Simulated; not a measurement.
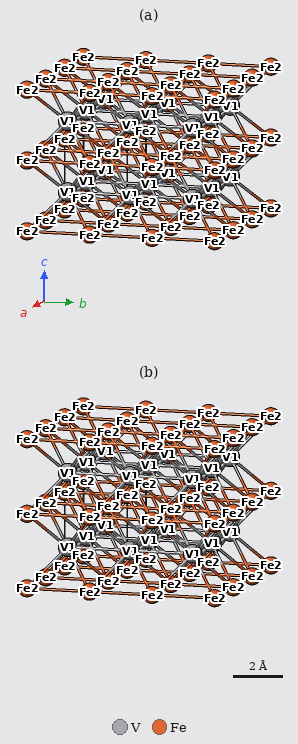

The structure of solid VFe (set up in P4/mmm) before (top) and after (bottom) a relaxation, at one scale.

A ball-and-stick model of the cell of the calculation, repeated 3 × 3 × 2 with one cell outlined, seen slightly off an axis.

Case: biaxial strain in the a-b plane of -6.0 %; c and atoms relaxed.

These are results of an electronic-structure code, DFT PBEsol, scalar-relativistic, plane waves, PAW, not measurements.

Input
```yaml
crystal:
  lattice:
    - [2.6685513802, 0.0, 0.0]
    - [0.0, 2.6685513802, 0.0]
    - [0.0, 0.0, 2.9410842871]
  atoms:
    - { symbol: V, position: [0.5, 0.5, 0.5] }
    - { symbol: Fe, position: [0.0, 0.0, 0.0], spin: 1.03 }
basis:
  ecutwfc: 420
kpoints:
  mp_grid: { grid: [14, 14, 14] }
hamiltonian:
  xc: pbesol
scf:
  occupations: { method: gaussian, width: 0.1 }
output:
  forces: true
  stress: true
  eigenvalues: true
  populations: true
magnetization:
  spin_polarized: true
relax:
  adjacent_minimum: "off"
  f_tol: 0.008
  max_steps: 40
  cell: { stress_tol: 0.015, fix: [a, b, gamma] }
```

Run as
```bash
dft run input.yaml --threads 1 --pin off --max-ram 1331MiB --backend cpu --events-out ev --progress --plain --runs-dir out
```

> What changed between the two?

The run was cut off at its time limit before it had confirmed the relaxation, so the last structure need not be the relaxed one. After 3 geometry steps the energy has fallen by 36.0 meV per atom. All forces vanish by symmetry, so only the cell relaxes. The pressure goes from 23.89 to 7.55 GPa. The atoms keep their places relative to the cell (all moves are under 0.005 Å). The drawn cell changes as follows: a = b unchanged at 2.669 Å, c 2.941 → 3.096 Å (+5.3 %); the volume changes by +5.3 %. Among the contacts that change: V1–V1 2.941 → 3.096 Å, V1–Fe2 2.392 → 2.441 Å. The space group stays P4/mmm (No. 123). The program noted that the starting moments weren't kept.

Time and hardware: the PBEsol cell relaxation behind this (2 atoms in its input) was stopped at its time limit after 3.3 min of wall time on one thread (processor not recorded). The program was a development build.
